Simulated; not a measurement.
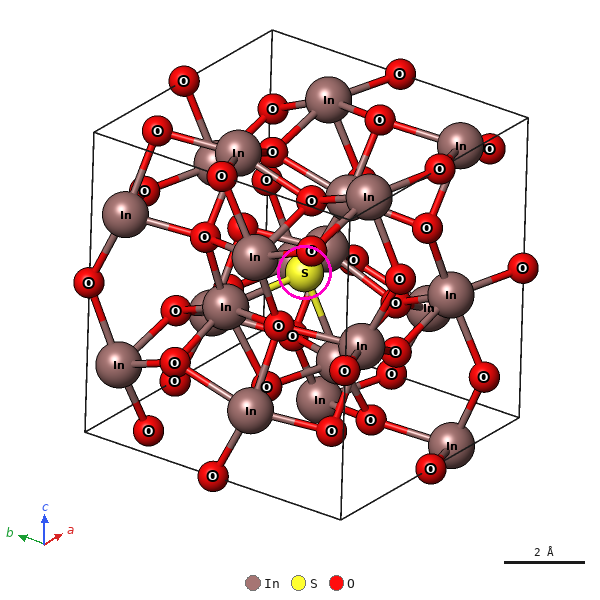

Crystal structure, ball-and-stick style, seen from a general direction. The frame is the supercell; atoms at its boundary are shown with their periodic copies. The host is In₂O₃, in a cell of 40 sites, and the cell is neutral. A ring marks the defect's site.

What kind of defect was put in?

Answer. Sulfur on an oxygen site (a substitutional impurity). It is bonded to four In at about 2.3 to 2.5 Å. Some metal-metal contacts may not be counted.

The atoms were relaxed in the host's cell with DFT PBEsol, scalar-relativistic, plane waves, PAW.

Timing: the PBEsol relaxation behind this (40 atoms in its input) took 43 s of wall time on 8 threads of AMD EPYC 7B13 (Zen 3), with a peak memory of 1.9 GiB. The machine was shared, and the program was a development build.
